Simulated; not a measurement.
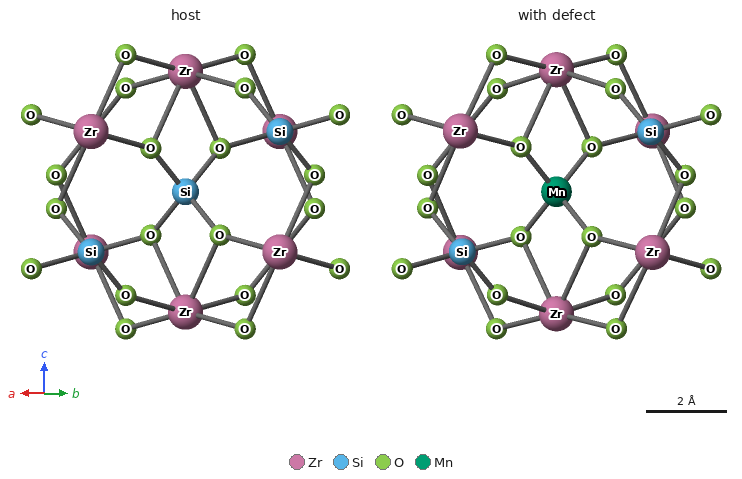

Left: perfect ZrSiO4. Right: the same region with one point defect, after relaxing the atoms in a supercell of 48 sites. A ball-and-stick model of the atoms within 4.6 Å of one point, in a slice 5.0 Å thick across the line of sight, seen along [110].

These are results of DFT PBE, scalar-relativistic, plane waves, PAW, not measurements. Settings: plane-wave cutoff 420 eV; k-point mesh 2 × 2 × 2; occupations gaussian; smearing width 0.01 eV; mesh shifted by (0.5, 0.5, 0.5); collinear spin. The cell is small and the k-mesh coarse, so the numbers are rough. A uniform background neutralises the charged cell. The axes drawn are those of the host's conventional cell.

Which defect is it?

A silicon atom is replaced by manganese.

The charge state of the cell is +1.

How does the lattice respond?

In the host the Si atom has 4 O at 1.64 Å; the Mn atom ends with 4 O at 1.68 Å. Of the host's atoms, a zirconium atom moves furthest from its site, by 0.06 Å. The cell's net moment is 2.00 μB.

Wall time of the runs with 48 atoms in the input, where recorded: PBE single point, 15 s on 4 threads of Arm Neoverse N1; PBE relaxation, 3.3 min on 4 threads of Intel Xeon Platinum 8488C (Sapphire Rapids). This isn't a like-for-like benchmark. The machines were shared, so the times are rough. The program was a development build.
